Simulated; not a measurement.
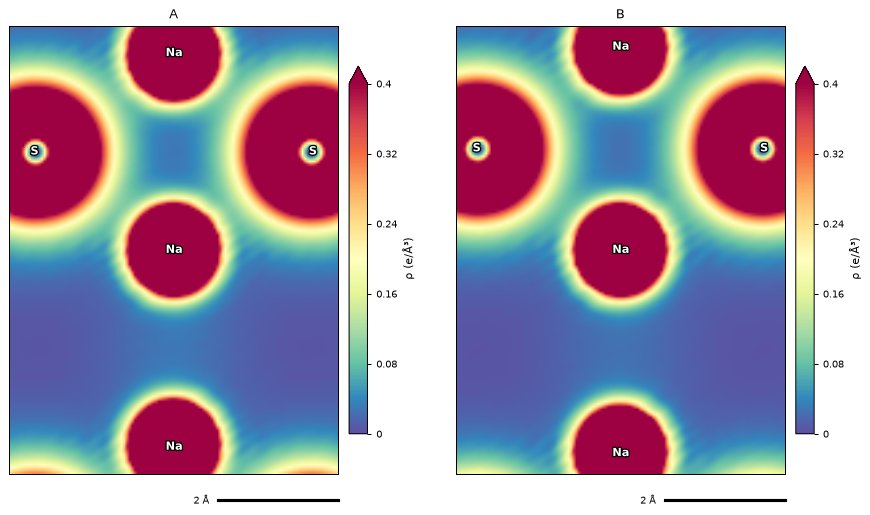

Na2S. The valence charge density (pseudo) of two cells that differ in size, on the (11̄0) plane of each (indices in the axes of the calculation cell), at one length scale and on one colour scale: B has 26.0 Å³ an atom and A 23.6.

All numbers below come from DFT PBE, scalar-relativistic, plane waves, PAW.

The density is the valence pseudo-density of a PAW calculation; it isn't the true density close to the nuclei.

The larger cell:

```xyz
3
Lattice="0.0000 3.3900 3.3900 3.3900 0.0000 3.3900 3.3900 3.3900 0.0000" Properties=species:S:1:pos:R:3 pbc="T T T"
Na    1.6950    1.6950    1.6950
Na    5.0850    5.0850    5.0850
S     0.0000    0.0000    0.0000
```

The smaller cell: a = 4.644 Å, b = 4.644 Å, c = 4.644 Å, α = 60.00°, β = 60.00°, γ = 60.00°.

What changes from the larger cell to the smaller?

Answer. From the larger cell to the smaller, the shortest Na–S contact goes from 2.94 to 2.84 Å, and the density at its midpoint from 0.14 to 0.16 e/Å³; the pressure goes from −2.2 to 0.0 GPa; the Kohn–Sham gap goes from 2.2 eV to 2.4 eV.

Wall-clock times with 3 atoms in the input: PBE single point, 3 s; PBE cell relaxation, 9.4 s. They ran on one thread of Arm Neoverse V1. This isn't a like-for-like benchmark. The hosts were shared, and the program was a development build.
